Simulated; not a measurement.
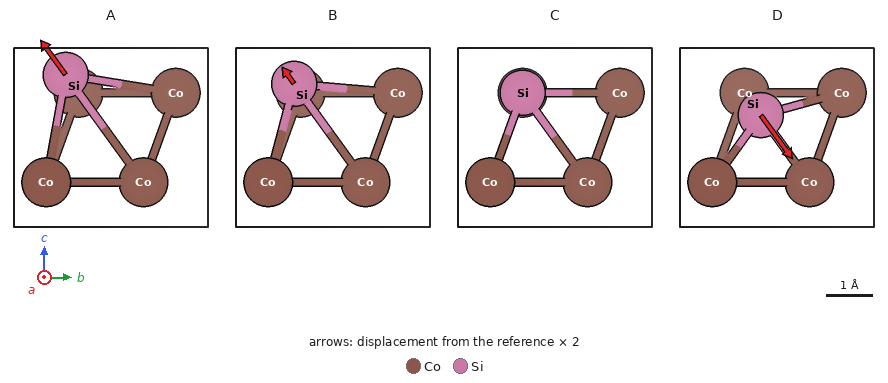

Frames of a one-coordinate scan of solid Co3Si (P6_3/mmc). Style: ball-and-stick. Shown: the cell of the calculation, along the a axis. Red arrows: displacements from the reference.

Level of theory: DFT PBEsol, scalar-relativistic, plane waves, PAW. Settings: plane-wave cutoff 420 eV; k-point mesh 12 × 12 × 10; occupations gaussian; smearing width 0.15 eV; no spin polarisation. Energies (free energies at the smearing named) are counted from the relaxed crystal.

Q: What is being scanned?

A: A Si atom (one in each cell of 8 atoms) is moved towards the nearest copy of atom 4 (Co) at 2.410 Å, all else fixed. In the frames the displacement is −0.48 Å (A), −0.24 Å (B), 0.00 Å (C), 0.60 Å (D). Their energies are 1.32 eV/cell, 0.30 eV/cell, 0.00 eV/cell, 2.53 eV/cell.

Limits of the set-up: an element that often carries a moment was run without spin polarisation.

Time and hardware: 10 of the runs behind this (PBEsol single point; inputs of 8 atoms) took 5.5 to 36 s of wall time each (median 31 s), on 2 threads of AMD EPYC 9R45 (Zen 5). The hosts were shared, so the times are rough. The program was a development build.
